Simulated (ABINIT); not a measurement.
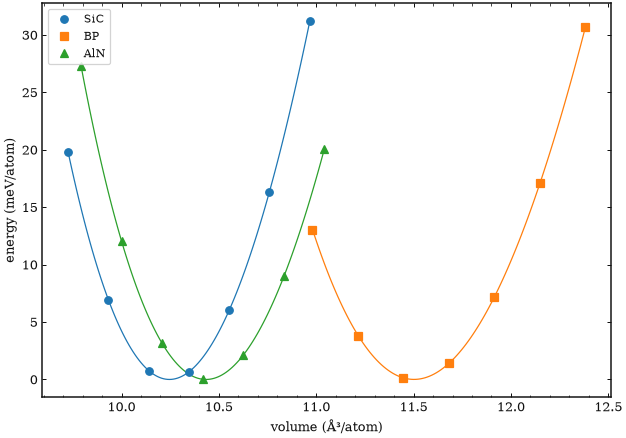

The picture above shows the energy against volume, with one curve for each compound, for AlN, BP and SiC (all in space group F-43m (No. 216)).

Method: plane-wave DFT, no spin polarisation; energies at scaled volumes of the given cell, shape and fractions fixed, counted from the fit's minimum, third-order Birch-Murnaghan fit (ABINIT 10.8.3). Level: OLYP.

k mesh 10×10×10; occupations Fermi–Dirac; smearing width 0.05 eV; potentials PseudoDojo NC SR PBE v0.4.1 standard.

Settings that differ: SiC: wave cutoff 1120 eV; BP: wave cutoff 1030 eV; AlN: wave cutoff 1140 eV.

Give the values behind the plot as a table.

SiC:
```tsv
volume (Å³/atom)	energy (meV/atom)
9.73	19.85
9.93	6.96
10.14	0.78
10.35	0.66
10.55	6.03
10.76	16.36
10.97	31.19
```

BP:
```tsv
volume (Å³/atom)	energy (meV/atom)
10.98	13.04
11.21	3.83
11.45	0.13
11.68	1.41
11.92	7.21
12.15	17.11
12.38	30.72
```

AlN:
```tsv
volume (Å³/atom)	energy (meV/atom)
9.79	27.32
10.00	12.04
10.21	3.14
10.42	0.02
10.63	2.12
10.83	8.97
11.04	20.10
```

Caveats: pressures at fixed basis lie under the slope of the energies.

Time and hardware: 3 timed runs behind this (OLYP equation of state; inputs of 2 atoms) took 52 to 99 s of wall time each, on one thread of AMD EPYC 9R45 (Zen 5) or Arm Neoverse V2. Launch command: `abinit run.abi > log 2>&1`. The hosts were shared, so the times are rough.
